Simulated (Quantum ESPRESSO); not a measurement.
# CuTe (Pmmn) in Quantum ESPRESSO: single point with PBEsol

Aim: the single point of CuTe with PBEsol.

All numbers are computed with Quantum ESPRESSO 7.5; they aren't measurements. Logs are shortened: lines on timing, memory, paths and dates and some standing lists are left out, and cuts for length are marked.

## Step 1: The undisturbed crystal

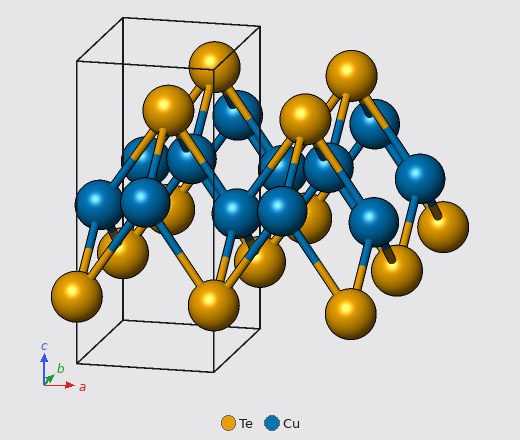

The structure, seen slightly off an axis (tellurium amber, copper blue).

## Step 2: Single point, PBEsol (atoms moved at random, drawn with an rms of 0.05 Å)

pw.in

```
&CONTROL
  calculation = 'scf'
  prefix = 'pwscf'
  outdir = './tmp'
  pseudo_dir = './pseudo'
  tprnfor = .true.
  tstress = .true.
  disk_io = 'nowf'
/
&SYSTEM
  ibrav = 0
  nat = 4
  ntyp = 2
  ecutwfc = 56
  ecutrho = 448
  nbnd = 34
  occupations = 'smearing'
  smearing = 'fd'
  degauss = 0.00367493
/
&ELECTRONS
  conv_thr = 8d-10
  electron_maxstep = 120
  mixing_beta = 0.5
/
ATOMIC_SPECIES
Te   127.6000 te_pbesol_v1.uspp.F.UPF
Cu    63.5460 cu_pbesol_v1.2.uspp.F.UPF
CELL_PARAMETERS angstrom
   3.1550000000    0.0000000000    0.0000000000
   0.0000000000    4.0920000000    0.0000000000
   0.0000000000    0.0000000000    6.9560000000
ATOMIC_POSITIONS crystal
Te     0.4987020000    0.5040930000    0.7800640000
Te    -0.0157250000   -0.0097370000    0.2275900000
Cu     0.5033850000   -0.0096930000    0.5441570000
Cu    -0.0071260000    0.5100610000    0.4559250000
K_POINTS automatic
8 7 4 0 0 0
```

Potentials or basis: GBRV 1.5 PBEsol.

On the command line:

```bash
$ OMP_NUM_THREADS=1 mpirun -n 2 pw.x -nk 2 -in pw.in > pw.out
```

pw.out:

```text
This program is part of the open-source Quantum ESPRESSO suite
     for quantum simulation of materials; please cite
         "P. Giannozzi et al., J. Phys.:Condens. Matter 21 395502 (2009);
         "P. Giannozzi et al., J. Phys.:Condens. Matter 29 465901 (2017);
         "P. Giannozzi et al., J. Chem. Phys. 152 154105 (2020);
     in publications or presentations arising from this work. More details at

     K-points division:     npool     =       2
     Subspace diagonalization in iterative solution of the eigenvalue problem:
     a serial algorithm will be used

     G-vector sticks info
     --------------------
     sticks:   dense  smooth     PW     G-vecs:    dense   smooth      PW
     Sum        1637     833    243                97049    34307    5569

     Using Slab Decomposition

     bravais-lattice index     =            0
     lattice parameter (alat)  =       5.9621  a.u.
     unit-cell volume          =     606.0259 (a.u.)^3
     number of atoms/cell      =            4
     number of atomic types    =            2
     number of electrons       =        50.00
     number of Kohn-Sham states=           34
     kinetic-energy cutoff     =      56.0000  Ry
     charge density cutoff     =     448.0000  Ry
     scf convergence threshold =      8.0E-10
     mixing beta               =       0.5000
     number of iterations used =            8  plain     mixing
     Exchange-correlation= SLA  PW   PSX  PSC
                           (   1   4  10   8   0   0   0)

     celldm(1)=   5.962086  celldm(2)=   0.000000  celldm(3)=   0.000000
     celldm(4)=   0.000000  celldm(5)=   0.000000  celldm(6)=   0.000000

     crystal axes: (cart. coord. in units of alat)
               a(1) = (   1.000000   0.000000   0.000000 )
               a(2) = (   0.000000   1.296989   0.000000 )
               a(3) = (   0.000000   0.000000   2.204754 )

     reciprocal axes: (cart. coord. in units 2 pi/alat)
               b(1) = (  1.000000  0.000000  0.000000 )
               b(2) = (  0.000000  0.771017  0.000000 )
               b(3) = (  0.000000  0.000000  0.453565 )

     PseudoPot. # 1 for Te read from file:
     te_pbesol_v1.uspp.F.UPF
     Pseudo is Ultrasoft + core correction, Zval =  6.0
     Generated by new atomic code, or converted to UPF format
     Using radial grid of  891 points,  5 beta functions with:
                l(1) =   0
                l(2) =   0
                l(3) =   1
                l(4) =   1
                l(5) =   2
     Q(r) pseudized with  6 coefficients,  rinner =    1.800   1.800   1.800
                                                       1.800   1.800

     PseudoPot. # 2 for Cu read from file:
     cu_pbesol_v1.2.uspp.F.UPF
     Pseudo is Ultrasoft + core correction, Zval = 19.0
     Generated by new atomic code, or converted to UPF format
     Using radial grid of  867 points,  6 beta functions with:
                l(1) =   0
                l(2) =   0
                l(3) =   1
                l(4) =   1
                l(5) =   2
                l(6) =   2
     Q(r) pseudized with  8 coefficients,  rinner =    1.150   1.150   1.150
                                                       1.150   1.150

     atomic species   valence    mass     pseudopotential
     Te                6.00   127.60000     Te( 1.00)
     Cu               19.00    63.54600     Cu( 1.00)

     No symmetry found

   Cartesian axes

     site n.     atom                  positions (alat units)
         1        Te     tau(   1) = (   0.4987020   0.6538030   1.7198495  )
         2        Te     tau(   2) = (  -0.0157250  -0.0126288   0.5017800  )
         3        Cu     tau(   3) = (   0.5033850  -0.0125717   1.1997325  )
         4        Cu     tau(   4) = (  -0.0071260   0.6615435   1.0052026  )

     number of k points=   114  Fermi-Dirac smearing, width (Ry)=  0.0037

     Number of k-points >= 100: set verbosity='high' to print them.

     Dense  grid:    97049 G-vectors     FFT dimensions: (  45,  54,  90)

     Smooth grid:    34307 G-vectors     FFT dimensions: (  30,  40,  64)

     Initial potential from superposition of free atoms

     starting charge      47.9996, renormalised to      50.0000
     Starting wfcs are   34 randomized atomic wfcs

     Self-consistent Calculation

     iteration #  1     ecut=    56.00 Ry     beta= 0.50
     Davidson diagonalization with overlap
     ethr =  1.00E-02,  avg # of iterations =  5.8

     total energy              =    -857.85681561 Ry
     estimated scf accuracy    <       3.99082003 Ry

     iteration #  2     ecut=    56.00 Ry     beta= 0.50
     Davidson diagonalization with overlap
     ethr =  7.98E-03,  avg # of iterations =  3.0

     total energy              =    -859.08170932 Ry
     estimated scf accuracy    <       7.27741734 Ry

     iteration #  3     ecut=    56.00 Ry     beta= 0.50
     Davidson diagonalization with overlap
     ethr =  7.98E-03,  avg # of iterations =  2.1

     total energy              =    -859.84472727 Ry
     estimated scf accuracy    <       0.36379757 Ry

     iteration #  4     ecut=    56.00 Ry     beta= 0.50
     Davidson diagonalization with overlap
     ethr =  7.28E-04,  avg # of iterations =  2.4

     total energy              =    -859.88669606 Ry
     estimated scf accuracy    <       0.04598286 Ry

     iteration #  5     ecut=    56.00 Ry     beta= 0.50
     Davidson diagonalization with overlap
     ethr =  9.20E-05,  avg # of iterations =  4.9

     total energy              =    -859.88767759 Ry
     estimated scf accuracy    <       0.08873115 Ry

     iteration #  6     ecut=    56.00 Ry     beta= 0.50
     Davidson diagonalization with overlap
     ethr =  9.20E-05,  avg # of iterations =  2.1

     total energy              =    -859.90685865 Ry
     estimated scf accuracy    <       0.00879780 Ry

     iteration #  7     ecut=    56.00 Ry     beta= 0.50
     Davidson diagonalization with overlap
     ethr =  1.76E-05,  avg # of iterations =  2.7

     total energy              =    -859.90494246 Ry
     estimated scf accuracy    <       0.01319702 Ry

     iteration #  8     ecut=    56.00 Ry     beta= 0.50
     Davidson diagonalization with overlap
     ethr =  1.76E-05,  avg # of iterations =  1.0

     total energy              =    -859.90534539 Ry
     estimated scf accuracy    <       0.00160305 Ry

     iteration #  9     ecut=    56.00 Ry     beta= 0.50
     Davidson diagonalization with overlap
     ethr =  3.21E-06,  avg # of iterations =  4.2

     total energy              =    -859.90547992 Ry
     estimated scf accuracy    <       0.00009795 Ry

     iteration # 10     ecut=    56.00 Ry     beta= 0.50
     Davidson diagonalization with overlap
     ethr =  1.96E-07,  avg # of iterations =  3.1

     total energy              =    -859.90550515 Ry
     estimated scf accuracy    <       0.00000208 Ry

     iteration # 11     ecut=    56.00 Ry     beta= 0.50
     Davidson diagonalization with overlap
     ethr =  4.16E-09,  avg # of iterations =  4.8

     total energy              =    -859.90550472 Ry
     estimated scf accuracy    <       0.00001450 Ry

     iteration # 12     ecut=    56.00 Ry     beta= 0.50
     Davidson diagonalization with overlap
     ethr =  4.16E-09,  avg # of iterations =  3.1

     total energy              =    -859.90550640 Ry
     estimated scf accuracy    <       0.00000003 Ry

     iteration # 13     ecut=    56.00 Ry     beta= 0.50
     Davidson diagonalization with overlap
     ethr =  6.72E-11,  avg # of iterations =  4.8

     total energy              =    -859.90550643 Ry
     estimated scf accuracy    <       0.00000009 Ry

     iteration # 14     ecut=    56.00 Ry     beta= 0.50
     Davidson diagonalization with overlap
     ethr =  6.72E-11,  avg # of iterations =  2.0

     total energy              =    -859.90550644 Ry
     estimated scf accuracy    <          4.8E-09 Ry

     iteration # 15     ecut=    56.00 Ry     beta= 0.50
     Davidson diagonalization with overlap
     ethr =  9.51E-12,  avg # of iterations =  3.0

     total energy              =    -859.90550644 Ry
     estimated scf accuracy    <          9.9E-10 Ry

     iteration # 16     ecut=    56.00 Ry     beta= 0.50
     Davidson diagonalization with overlap
     ethr =  1.98E-12,  avg # of iterations =  2.0

     End of self-consistent calculation

     Number of k-points >= 100: set verbosity='high' to print the bands.

     the Fermi energy is     8.6572 ev

!    total energy              =    -859.90550644 Ry
     estimated scf accuracy    <          3.8E-11 Ry
     smearing contrib. (-TS)   =      -0.00083234 Ry
     internal energy E=F+TS    =    -859.90467410 Ry

     The total energy is F=E-TS. E is the sum of the following terms:
     one-electron contribution =   -1028.92368789 Ry
     hartree contribution      =     533.68040044 Ry
     xc contribution           =    -105.55645701 Ry
     ewald contribution        =    -259.10492964 Ry

     convergence has been achieved in  16 iterations

     Forces acting on atoms (cartesian axes, Ry/au):

     atom    1 type  1   force =    -0.00102839   -0.00878523   -0.00453886
     atom    2 type  1   force =     0.00264767    0.01442808   -0.00715486
     atom    3 type  2   force =    -0.00251963    0.01454482    0.00305769
     atom    4 type  2   force =     0.00090035   -0.02018767    0.00863604

     Total force =     0.032793     Total SCF correction =     0.000007

     Computing stress (Cartesian axis) and pressure

          total   stress  (Ry/bohr**3)                   (kbar)     P=      -14.16
  -0.00015008  -0.00000450  -0.00002345          -22.08       -0.66       -3.45
  -0.00000450  -0.00013033  -0.00009828           -0.66      -19.17      -14.46
  -0.00002345  -0.00009828  -0.00000833           -3.45      -14.46       -1.23

=------------------------------------------------------------------------------=
   JOB DONE.
=------------------------------------------------------------------------------=
```

It took 3.5 min on 2 MPI ranks of Arm Neoverse V2, shared host; peak memory 0.7 GiB.

What came out:

```yaml
Free_energy: -11699.6104 eV
Pressure: -1.4 GPa
Largest_force: 0.565 eV/Å
Band_gap_on_the_k_mesh: none (metal or under the smearing width)
```

Forces in eV/Å, atoms in the order of the input:
```
Te  -0.026 -0.226 -0.117
Te   0.068  0.371 -0.184
Cu  -0.065  0.374  0.079
Cu   0.023 -0.519  0.222
```

Spin-orbit coupling is left out, which matters for the levels of Te.
